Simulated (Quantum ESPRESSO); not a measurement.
# Run report: HfS2, relaxation of cell and atoms (part 3 of 3)

HfS2 (3 atoms in the cell); Kohn-Sham DFT of a periodic cell, rev-vdW-DF2, PseudoDojo 0.4.1 SR PBE standard, no spin polarisation (Quantum ESPRESSO 7.5); cutoff 789.13 eV, 8×8×5 k-mesh, fermi-dirac of 0.05 eV. The structure derives from a Materials Project entry.

Geometry of the input (Å; fractional positions):
```
3.6397  0.0000  0.0000
-1.8198  3.1520  0.0000
0.0000  0.0000  6.0556
Hf 0.0000  0.0000  0.0000
S  0.3333  0.6667  0.2360
S  0.6667  0.3333  0.7640
```

## The program's output, continued
```
          k =-0.0000 0.2900 0.0000 (  3336 PWs)   bands (ev):

   -54.6755 -23.3611 -23.3422 -23.2832  -5.1474  -4.1526   3.2900   4.1093
     4.6279   4.8354   6.2891   6.8376   8.8830  10.4710  10.7000  12.7678
    12.9030  14.8752  15.2183

          k =-0.0000 0.2900 0.1245 (  3349 PWs)   bands (ev):

   -54.6755 -23.3611 -23.3423 -23.2832  -5.1067  -4.2021   3.1760   4.2210
     4.6135   4.7735   6.4044   7.0148   8.8166  10.4887  10.9998  12.3681
    12.6314  14.4999  14.8356

          k =-0.0000 0.2900 0.2489 (  3350 PWs)   bands (ev):

   -54.6755 -23.3611 -23.3424 -23.2832  -4.9681  -4.3787   3.3307   3.9610
     4.7784   5.0467   6.3743   6.6683   8.8045  10.5345  11.1827  12.1691
    12.6760  14.3715  14.7110

          k =-0.0000 0.4350 0.0000 (  3348 PWs)   bands (ev):

   -54.6732 -23.4300 -23.3286 -23.2991  -4.6487  -4.1770   2.9441   4.2045
     4.4290   4.8906   5.9059   6.0332   8.5805  11.0326  11.2896  13.3058
    13.4502  14.6362  14.8912

          k =-0.0000 0.4350 0.1245 (  3344 PWs)   bands (ev):

   -54.6732 -23.4299 -23.3287 -23.2991  -4.6985  -4.1056   2.7767   3.7799
     4.7959   4.8071   6.1891   6.4427   8.5069  11.0288  11.3179  13.0979
    13.1281  13.9697  14.2156

          k =-0.0000 0.4350 0.2489 (  3336 PWs)   bands (ev):

   -54.6732 -23.4299 -23.3288 -23.2991  -4.6640  -4.1416   2.7201   3.6254
     4.7403   5.1015   6.2743   6.5650   8.4381  11.0742  11.2550  12.9293
    13.1766  13.7200  13.8457

          k = 0.0000-0.5800-0.0000 (  3354 PWs)   bands (ev):

   -54.6722 -23.4582 -23.3229 -23.3057  -4.4935  -4.1006   2.4556   4.4939
     4.7761   4.8648   5.3085   5.9999   8.4738  11.3107  11.3745  13.4650
    13.7179  13.9565  15.2795

          k = 0.0000-0.5800 0.1245 (  3338 PWs)   bands (ev):

   -54.6722 -23.4582 -23.3229 -23.3056  -4.5324  -4.0503   2.4184   4.1060
     4.7944   4.9037   5.7612   6.1093   8.4468  11.3061  11.3850  13.1203
    13.4687  14.2082  14.7505

          k = 0.0000-0.5800 0.2489 (  3346 PWs)   bands (ev):

   -54.6722 -23.4582 -23.3230 -23.3056  -4.5823  -3.9815   2.3480   3.8334
     4.6993   4.9374   6.2698   6.3723   8.3486  11.2969  11.4101  12.9377
    13.1391  13.7810  14.7137

          k = 0.1256 0.2175 0.0000 (  3345 PWs)   bands (ev):

   -54.6762 -23.3470 -23.3367 -23.2818  -5.2887  -4.1341   3.1432   4.1769
     4.6882   5.2084   6.1368   7.0954   9.4438   9.7973  10.7279  12.3205
    12.7889  14.8099  15.4578

          k = 0.1256 0.2175 0.1245 (  3359 PWs)   bands (ev):

   -54.6762 -23.3470 -23.3367 -23.2818  -5.2201  -4.2319   3.2669   4.1850
     4.6578   5.2561   6.1324   6.9070   9.5006   9.7179  10.8771  12.3934
    12.5784  14.9963  15.4124

          k = 0.1256 0.2175 0.2489 (  3342 PWs)   bands (ev):

   -54.6762 -23.3472 -23.3367 -23.2818  -5.0702  -4.4279   3.5366   4.0366
     4.6966   5.4624   6.0667   6.5291   9.5849   9.6373  11.1329  12.2338
    12.5228  15.1280  15.4904

          k = 0.1256 0.3625 0.0000 (  3344 PWs)   bands (ev):

   -54.6738 -23.3992 -23.3332 -23.3048  -4.7816  -4.1945   3.5068   4.0346
     4.1648   4.8766   5.5875   6.4281   9.2333  10.3782  11.3668  12.3705
    13.8485  14.9470  15.7369

          k = 0.1256 0.3625 0.1245 (  3337 PWs)   bands (ev):

   -54.6738 -23.3992 -23.3333 -23.3048  -4.7690  -4.2025   3.2698   3.7850
     4.6216   4.8243   5.7133   6.6257   9.1169  10.4808  11.4028  12.2550
    13.3079  14.5895  15.3218

          k = 0.1256 0.3625 0.2489 (  3339 PWs)   bands (ev):

   -54.6738 -23.3992 -23.3334 -23.3048  -4.6686  -4.3151   3.2102   3.6055
     4.7950   5.1202   5.7123   6.5354   9.1257  10.3737  11.3527  12.4571
    12.9069  14.5532  15.0514

          k = 0.1256 0.5075 0.0000 (  3356 PWs)   bands (ev):

   -54.6722 -23.4425 -23.3238 -23.3210  -4.4476  -4.1512   2.7424   4.1443
     4.7571   4.8820   5.3511   5.6878   9.1217  10.9639  11.3203  12.9115
    13.6401  14.9240  15.1252

          k = 0.1256 0.5075 0.1245 (  3343 PWs)   bands (ev):

   -54.6722 -23.4424 -23.3238 -23.3210  -4.5099  -4.0741   2.6703   3.8421
     4.7326   5.0160   5.4853   6.0588   8.9956  10.9884  11.3316  12.7851
    13.5020  14.6464  14.8475

          k = 0.1256 0.5075 0.2489 (  3340 PWs)   bands (ev):

   -54.6722 -23.4424 -23.3239 -23.3210  -4.5261  -4.0506   2.6255   3.6772
     4.6859   5.0981   5.6477   6.3069   8.8745  10.9521  11.3452  12.7387
    13.6075  14.1729  14.5089

          k = 0.2512 0.4350 0.0000 (  3348 PWs)   bands (ev):

   -54.6722 -23.4204 -23.3447 -23.3227  -4.3760  -4.2274   3.2183   3.9520
     4.3168   4.7687   5.1223   5.9996   9.7434  10.5695  11.2687  12.4415
    13.9350  14.5099  16.2185

          k = 0.2512 0.4350 0.1245 (  3345 PWs)   bands (ev):

   -54.6722 -23.4204 -23.3447 -23.3227  -4.3695  -4.2325   3.1906   3.7325
     4.4394   4.9334   5.1893   5.9788   9.7568  10.3754  11.3050  12.5413
    13.8288  14.9804  15.4857

          k = 0.2512 0.4350 0.2489 (  3346 PWs)   bands (ev):

   -54.6722 -23.4203 -23.3447 -23.3228  -4.3578  -4.2419   3.1463   3.5265
     4.5787   4.9914   5.3993   5.9744   9.7957  10.0813  11.3375  12.6550
    13.7932  15.0708  15.6457

          k = 0.2512 0.5800 0.0000 (  3366 PWs)   bands (ev):

   -54.6715 -23.4217 -23.3679 -23.3191  -4.2665  -4.1638   3.0473   3.8515
     4.1540   5.0897   5.1058   5.7030   9.7997  10.8850  11.0461  12.7430
    13.2394  14.4537  16.4590

          k = 0.2512 0.5800 0.1245 (  3351 PWs)   bands (ev):

   -54.6715 -23.4216 -23.3679 -23.3191  -4.2876  -4.1425   3.0718   3.7648
     4.1352   5.1439   5.2211   5.6594   9.7720  10.7919  11.0086  12.7981
    13.4889  14.7296  16.0962

          k = 0.2512 0.5800 0.2489 (  3345 PWs)   bands (ev):

   -54.6715 -23.4216 -23.3679 -23.3192  -4.3124  -4.1172   3.0986   3.6575
     4.1794   5.0007   5.4041   5.7417   9.7040  10.7183  10.8927  12.9665
    13.9817  14.9580  15.4987

          k =-0.0000 0.1450-0.1245 (  3359 PWs)   bands (ev):

   -54.6779 -23.3567 -23.2901 -23.2673  -5.5378  -4.2123   3.0039   4.3328
     4.6984   6.2059   6.7394   6.9228   9.2014   9.7515  10.2763  12.1768
    12.9331  13.9645  14.3655

          k =-0.0000 0.1450-0.2489 (  3360 PWs)   bands (ev):

   -54.6779 -23.3569 -23.2901 -23.2673  -5.3814  -4.4452   3.6313   4.1732
     4.7087   5.9861   6.3746   6.7075   9.1787   9.7344  10.5422  12.2486
    13.0456  14.5110  14.8177

          k =-0.0000 0.2900-0.1245 (  3349 PWs)   bands (ev):

   -54.6755 -23.3611 -23.3423 -23.2832  -5.0604  -4.2724   3.5282   3.9288
     4.8503   4.8852   6.1838   6.4911   8.8703  10.5036  10.6631  12.7596
    13.1412  14.8609  15.6023

          k =-0.0000 0.2900-0.2489 (  3350 PWs)   bands (ev):

   -54.6755 -23.3611 -23.3424 -23.2832  -4.9199  -4.4413   3.5376   3.8846
     4.8453   5.1149   6.2406   6.3522   8.8196  10.5393  10.8794  12.4397
    12.9916  14.7546  15.1885

          k =-0.0000 0.4350-0.1245 (  3344 PWs)   bands (ev):

   -54.6732 -23.4299 -23.3287 -23.2991  -4.5486  -4.2916   2.9841   4.0410
     4.8470   4.8839   5.6034   6.0313   8.5793  11.0737  11.1988  13.4321
    13.5719  14.3152  15.2138

          k =-0.0000 0.4350-0.2489 (  3336 PWs)   bands (ev):

   -54.6732 -23.4299 -23.3288 -23.2991  -4.5689  -4.2591   2.8441   3.7253
     4.7863   5.1849   6.0196   6.1840   8.5036  11.1021  11.1863  13.0955
    13.4450  13.8740  14.4694

          k =-0.1256 0.3625-0.1245 (  3337 PWs)   bands (ev):

   -54.6738 -23.3992 -23.3333 -23.3048  -4.6981  -4.2929   3.5579   3.7646
     4.4891   5.0391   5.5244   6.2148   9.3270  10.1941  11.3624  12.5735
    13.6388  15.0719  15.5804

          k =-0.1256 0.3625-0.2489 (  3339 PWs)   bands (ev):

   -54.6738 -23.3992 -23.3334 -23.3048  -4.5829  -4.4128   3.3503   3.5992
     4.8029   5.2322   5.5776   6.2580   9.2477  10.2115  11.3487  12.5659
    13.1021  15.0641  15.1949

          k =-0.1256 0.5075-0.1245 (  3343 PWs)   bands (ev):

   -54.6722 -23.4424 -23.3238 -23.3210  -4.4232  -4.1775   2.7477   4.0173
     4.7910   4.9879   5.3788   5.7065   9.1047  10.9000  11.3306  12.8893
    13.8084  14.6576  15.1817

          k =-0.1256 0.5075-0.2489 (  3340 PWs)   bands (ev):

   -54.6722 -23.4424 -23.3239 -23.3211  -4.4842  -4.1030   2.6721   3.7548
     4.7398   5.0375   5.6144   6.1018   8.9504  10.8968  11.3430  12.7772
    13.7885  14.4749  14.5495

     the Fermi energy is     7.8540 ev

!    total energy              =    -157.42075318 Ry
     estimated scf accuracy    <          9.4E-13 Ry
     smearing contrib. (-TS)   =      -0.00000023 Ry
     internal energy E=F+TS    =    -157.42075295 Ry

     The total energy is F=E-TS. E is the sum of the following terms:
     one-electron contribution =     -51.54651501 Ry
     hartree contribution      =      33.30394197 Ry
     xc contribution           =     -41.32966349 Ry
     ewald contribution        =     -97.84851643 Ry

     convergence has been achieved in  12 iterations

     Forces acting on atoms (cartesian axes, Ry/au):

     atom    1 type  1   force =    -0.00000000    0.00000000    0.00000000
     atom    2 type  2   force =    -0.00000000    0.00000000    0.00001945
     atom    3 type  2   force =     0.00000000   -0.00000000   -0.00001945

     Total force =     0.000028     Total SCF correction =     0.000002

     Computing stress (Cartesian axis) and pressure

          total   stress  (Ry/bohr**3)                   (kbar)     P=       -0.05
  -0.00000046   0.00000000  -0.00000000           -0.07        0.00       -0.00
  -0.00000000  -0.00000046  -0.00000000           -0.00       -0.07       -0.00
  -0.00000000  -0.00000000  -0.00000019           -0.00       -0.00       -0.03

=------------------------------------------------------------------------------=
   JOB DONE.
=------------------------------------------------------------------------------=
```

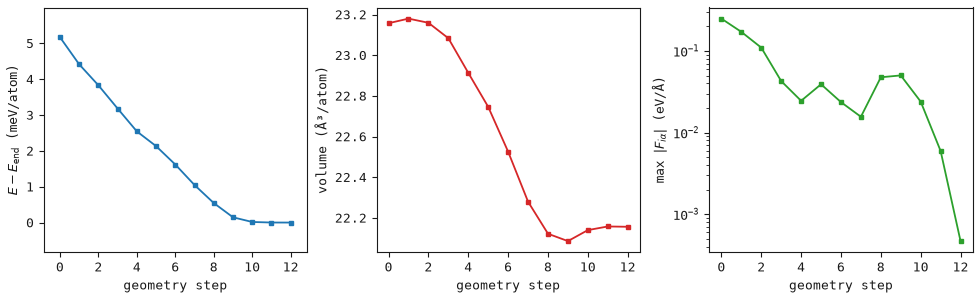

Fig. 1: Progress of the relaxation, step by step (steps are counted from 0).

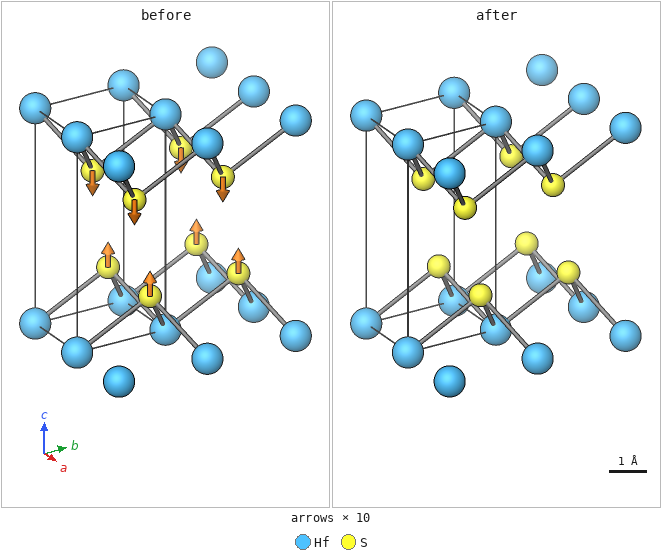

Fig. 2: Before (left) and after (right) the relaxation, at one scale (ball-and-stick view of the cell of the calculation, repeated 2 × 2 × 1, seen slightly off an axis). The orange arrows give the displacements (without the part carried along by the change of the cell), magnified 10 times. The largest moves relative to the cell, 0.073 Å, are those of S2 and S3. Hf stays in place. Cell: a = b 3.640 → 3.623 Å (−0.5 %), c 6.056 → 5.848 Å (−3.4 %). Volume −4.3 %. Among the contacts that change: Hf1–S2 2.541 → 2.547 Å. The space group stays P-3m1 (No. 164). The energy falls by 5.2 meV per atom in 12 geometry steps. The largest force component goes from 0.25 to 0.00047 eV/Å. (Atoms are counted from 1 in the order of the input.)

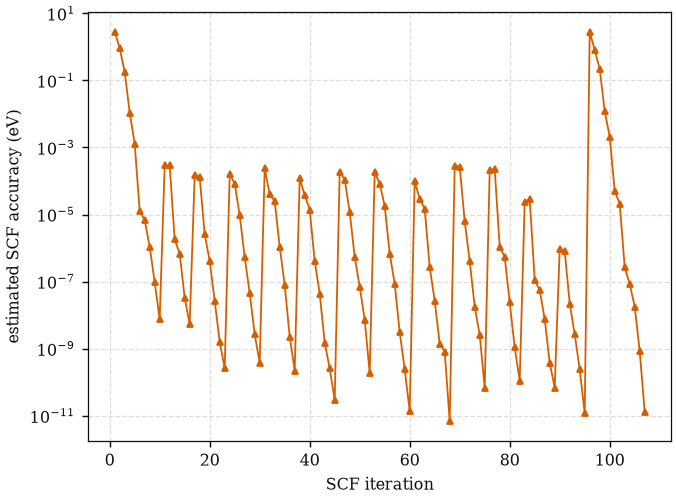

Fig. 3: Convergence of the self-consistent field: estimated SCF accuracy against the iteration. The field takes 107 iterations in all.

## Summary

- outcome: converged
- space group (tolerance 0.01 Å): P-3m1 (164)
- electrons treated: 24
- free energy: −2141.8185 eV
- Fermi energy: 7.854 eV
- gap on the k-point mesh: 0.96 eV
- pressure: −0.01 GPa
- final volume: 66.47 Å³
- largest force (length of the vector) at the end: 0.001 eV/Å
- final cell: a = 3.623 Å, b = 3.623 Å, c = 5.848 Å, α = 90.00°, β = 90.00°, γ = 120.00°
- wall time: 11 min
- peak memory: 0.14 GiB

The record of the run, not the program, notes: potentials made for another functional. Points of doubt noted for this run: potentials made for another functional. Spin–orbit coupling is left out, which matters for Hf.

Hardware: one thread of Arm Neoverse V1. The host was shared with other jobs.
